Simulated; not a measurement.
The input:

```
crystal:
  lattice:
    - [1.8779585794, 1.0842398913, 8.0298776465]
    - [-1.8779585794, 1.0842398913, 8.0298776465]
    - [0.0, -2.1684797827, 8.0298776465]
  atoms:
    - { symbol: Ga, position: [0.9493487663, 0.9493487663, 0.9493487663] }
    - { symbol: Ga, position: [0.0502954175, 0.0502954175, 0.0502954175] }
    - { symbol: Se, position: [0.2346833855, 0.2346833855, 0.2346833855] }
    - { symbol: Se, position: [0.4316724307, 0.4316724307, 0.4316724307] }
kpoints:
  mp_grid: { grid: [8, 8, 8] }
  band_path:
    path:
      - [[0.0, 0.0, 0.0], [-0.5, -0.5, -0.5], [-0.5, -0.1788212940311, -0.8211787059689]]
      - [[-0.1788212940311, 0.1788212940311, -0.5], [-7.191981524567e-16, -7.191981524567e-16, -0.5], [0.0, 0.0, 0.0], [-8.391238474689e-16, 0.3394106470156, -0.3394106470156]]
      - [[-0.3394106470156, -6.586941696232e-16, -0.6605893529844], [-0.5, -3.58536785851e-16, -0.5], [0.0, 0.0, 0.0]]
    npoints: 10
hamiltonian:
  xc: pbe
scf:
  occupations: { method: fermi_dirac, width: 0.02 }
  n_extra_bands: 5
output:
  forces: true
  stress: true
  eigenvalues: true
```

System: GaSe, space group R3m, 4 atoms in the primitive cell, relaxed with r2SCAN+rVV10.

Computed with an electronic-structure code: PBE, built-in PAW set, no spin polarisation, no spin-orbit coupling, 8×8×8 k mesh, 420 eV cutoff.

Predict the main features of the band structure and density of states. The path is Γ–T–H2|H0–L–Γ–S0|S2–F–Γ.

A semiconductor. The gap along this path is 0.96 eV and direct: both edges lie at T. The top valence level at T is a single band, not degenerate (spin aside). The top valence band spans 2.2 eV and the lowest conduction band 1.9 eV. The direct gaps are 3.12 eV at F, 3.18 eV at Γ and 0.96 eV at T.

Spin-orbit coupling is left out, which matters for Se. LDA, GGA and most meta-GGA functionals understate gaps. The cell is at 3 GPa in this functional. The cell comes from a database of computed structures, and whether it is the stable form of this composition wasn't checked. In reduced coordinates of the cell that was run, L is (0.5, 0, 0) and F is (0.5, 0.5, 0).

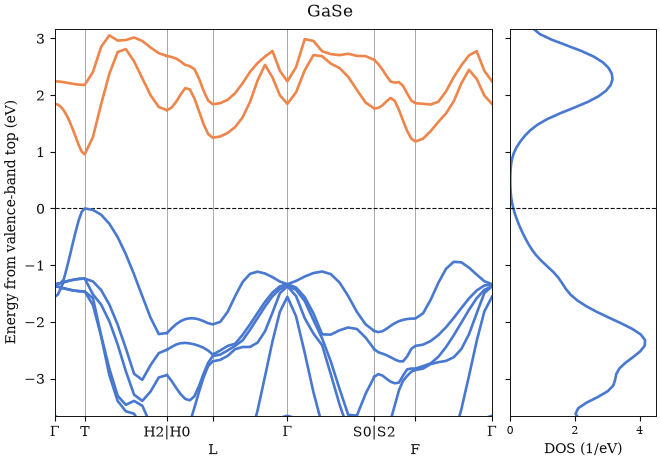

Band structure and density of states. Energies are counted from the top of the valence band. The DOS curve is built from the levels of the k mesh with Gaussians 0.55 eV wide, which also blur the band edges; ripples of that width can come from the mesh.

Timing: the PBE band structure behind this (4 atoms in its input) took 14 s of wall time on 2 threads of Intel Xeon Platinum 8175M (Skylake/Cascade Lake), with a peak memory of 0.49 GiB. Command: `dft run input.yaml --threads 2 --pin off --max-ram 2211MiB --backend cpu --events-out ev --progress --plain --runs-dir out`. The host was shared with other jobs. The program was a development build.
